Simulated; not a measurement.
Given this structure:

Space group Pm (No. 6). a = 4.951 Å, b = 2.851 Å, c = 10.402 Å, α = 90.00°, β = 90.00°, γ = 90.00°
```tsv
atom	site	symmetry	x	y	z
Ta	1b	m	0.0000	0.5000	0.6632
Ta	1b	m	0.0000	0.5000	0.1872
Ta	1a	m	0.5000	0.0000	0.9011
Ta	1a	m	0.5000	0.0000	0.4252
O	1b	m	0.7134	0.5000	0.0508
O	1b	m	0.7134	0.5000	0.5268
O	1b	m	0.2866	0.5000	0.7996
O	1b	m	0.2866	0.5000	0.3236
O	1a	m	0.7866	0.0000	0.7648
O	1a	m	0.7866	0.0000	0.2888
O	1a	m	0.2134	0.0000	0.0856
O	1a	m	0.2134	0.0000	0.5616
```

Question: Characterise the structure given above.

Answer: The stoichiometry is TaO2. Its lattice is primitive monoclinic, its space group Pm (No. 6). Counting shared atoms by their share gives 4 Ta, 8 O, or 12 atoms. Ta is coordinated by six O and two Ta (2.01 to 2.39 Å to O, 2.85 Å to Ta). The neighbours of O are three Ta at 2.01 to 2.39 Å. The bonds build a three-dimensional framework.

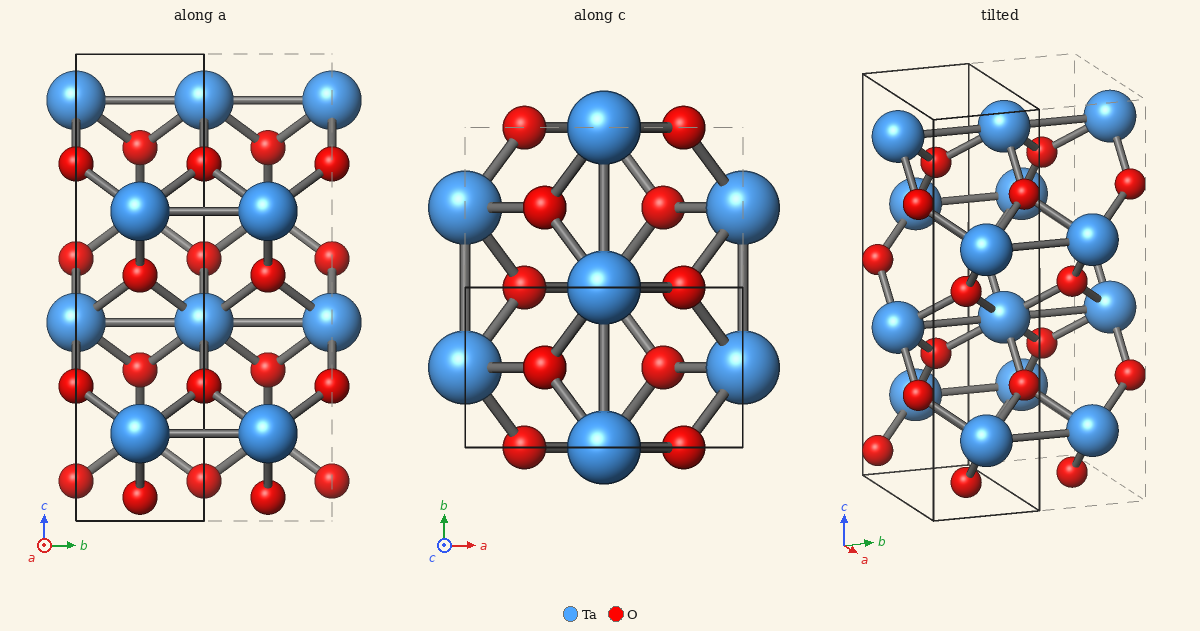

Structure drawing (ball-and-stick), viewed along the a axis, along the c axis and slightly off an axis. Solid lines give the conventional unit cell, repeated here 1×2×1 times. Colours: tantalum blue, oxygen red.

Provenance: a structure listed in the Materials Project. The crystal was then opened or pressed together across a cut. It was run through an electronic-structure code as a DFT input.

At this level of theory the run's own cell isn't at rest (stretched, at -8 GPa and force components up to 4.2 eV/Å), so its distances can differ from those at equilibrium, the more so the softer the solid.

Run time: the PBEsol single point behind this (12 atoms in its input) took 1.8 min of wall time on 2 threads of Arm Neoverse V2, with a peak memory of 1.5 GiB. Command: `dft run input.yaml --threads 2 --pin off --max-ram 5120MiB --backend cpu --events-out ev --progress --plain --runs-dir out`. The host was shared, and the program was a development build.
